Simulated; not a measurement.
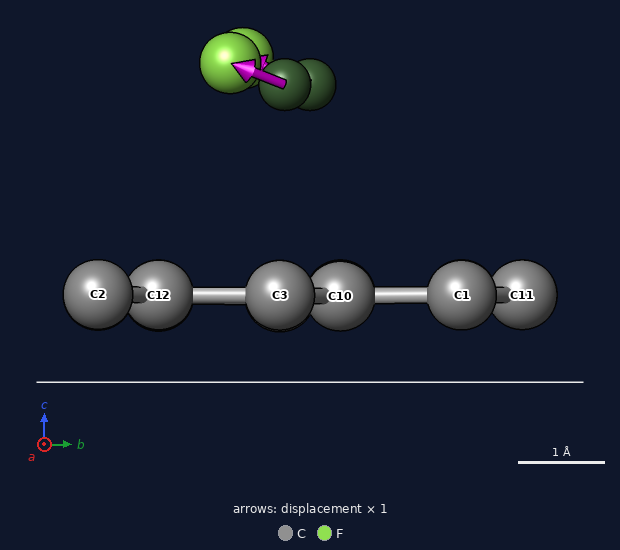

A constrained relaxation of a slab of composition C9F (cut from the R-3m phase). The starting structure is drawn faded, the final one solid; purple arrows show the displacements, at their true length.

A ball-and-stick model of the cell of the calculation, outlined in the plane, without the vacuum (origin shifted), seen along the a axis.

Case: 1 F2 a cell, flat, over a bridge C-C site. The slab is the (0 0 1) face of C with F2 on it. 1 atoms are held fixed.

Theory: DFT PBE+D3(BJ), scalar-relativistic, plane waves, PAW.

The input:
```yaml
crystal:
  lattice:
    - [7.3951485247, 0.0, 0.0]
    - [-3.6975742623, 6.4043864871, 0.0]
    - [0.0, 0.0, 18.0016100066]
  atoms:
    - { symbol: C, position: [0.5555555556, 0.4444444444, 0.4444046948] }
    - { symbol: C, position: [0.5555555556, 0.7777777778, 0.4444046948] }
    - { symbol: C, position: [0.5555555556, 0.1111111111, 0.4444046948] }
    - { symbol: C, position: [0.8888888889, 0.4444444444, 0.4444046948] }
    - { symbol: C, position: [0.8888888889, 0.7777777778, 0.4444046948] }
    - { symbol: C, position: [0.8888888889, 0.1111111111, 0.4444046948] }
    - { symbol: C, position: [0.2222222222, 0.4444444444, 0.4444046948] }
    - { symbol: C, position: [0.2222222222, 0.7777777778, 0.4444046948] }
    - { symbol: C, position: [0.2222222222, 0.1111111111, 0.4444046948] }
    - { symbol: C, position: [0.4444444444, 0.2222222222, 0.4444941315] }
    - { symbol: C, position: [0.4444444444, 0.5555555556, 0.4444941315] }
    - { symbol: C, position: [0.4444444444, 0.8888888889, 0.4444941315] }
    - { symbol: C, position: [0.7777777778, 0.2222222222, 0.4444941315] }
    - { symbol: C, position: [0.7777777778, 0.5555555556, 0.4444941315] }
    - { symbol: C, position: [0.7777777778, 0.8888888889, 0.4444941315] }
    - { symbol: C, position: [0.1111111111, 0.2222222222, 0.4444941315] }
    - { symbol: C, position: [0.1111111111, 0.5555555556, 0.4444941315] }
    - { symbol: C, position: [0.1111111111, 0.8888888889, 0.4444941315] }
    - { symbol: F, position: [0.3306677074, 0.1204423663, 0.581704081] }
    - { symbol: F, position: [0.1666666667, 0.1666666667, 0.581704081] }
basis:
  ecutwfc: 420
kpoints:
  mp_grid: { grid: [3, 3, 1] }
hamiltonian:
  xc: pbe
  dispersion: d3bj
scf:
  occupations: { method: gaussian, width: 0.05 }
output:
  forces: true
  eigenvalues: true
relax:
  adjacent_minimum: "off"
  f_tol: 0.04
  max_steps: 100
  constraints: [{ sites: [0] }]
efield:
  axis: 3
  dipole_correction: true
  ramp_width: 0.04
```

Command:
```bash
dft run input.yaml --threads 2 --pin off --max-ram 6144MiB --backend cpu --events-out ev --progress --plain --runs-dir out
```

Describe the change and its energy.

F20 moves most: 0.85 Å at 69° to the normal (+c side). Largest moves by element: F 0.85 Å, C 0.02 Å. The cell stays as it was. Some distances before and after: F19–F20 1.415 → 1.639 Å. The energy falls by 0.530 eV per cell of the calculation in 7 accepted moves (9 points after the start). Largest force component: 3.2 eV/Å at the start, 0.017 eV/Å at the end. 2 steps only repeated the SCF at the same geometry.

Limits of the set-up: the periodic images lie only 7.4 Å apart, so the values are limited by the cell's size.

Run time: the PBE+D3(BJ) relaxation behind this (20 atoms in its input) took 5 min of wall time on 2 threads of Arm Neoverse V1, with a peak memory of 1 GiB. The host was shared, so the time is rough. The program was a development build.
